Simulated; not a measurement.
Run report: Zr6BH3O12, geometry relaxation (part 4 of 4)

Zr6BH3O12 (slab, 44 atoms in the cell); DFT PBE+D3(BJ), scalar-relativistic, plane waves, PAW, no spin polarisation; cutoff 420 eV, 3×3×1 k-mesh, Gaussian smearing of 0.05 eV. The structure derives from an entry of the Crystallography Open Database. The input holds or restrains some coordinates. Forces given for the steps count only the free coordinates. It belongs to a series of runs on one base structure; here: 1 B2H6 a cell, flat, over a top O site.

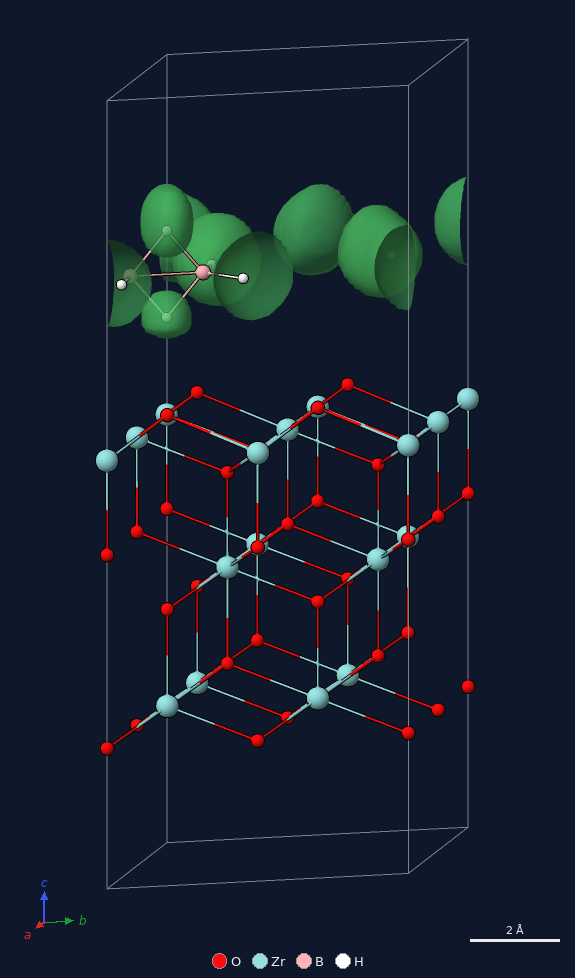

Fig. 1: Isosurface of the ELF at 0.9 (green), seen slightly off an axis. Core shells and regions of very low density are left out. Sticks mark near contacts. The ELF exceeds this value in six regions around hydrogen nuclei, counted in one cell of 44 atoms. Along the contacts the grid gives the following. B–H (1.20 Å): the ELF is about 1 at the midpoint; a covalent bond by its length. B–B (1.74 Å): the ELF peaks at about 0.70 between the atoms.

The PBE+D3(BJ) relaxation behind this (44 atoms in its input) took 2 min (wall time) on 8 threads of Arm Neoverse V1, with a peak memory of 4.9 GiB. Command: `dft run input.yaml --threads 8 --pin off --max-ram 20480MiB --backend cpu --events-out ev --progress --plain --runs-dir out`. The host was shared, and the program was a development build.
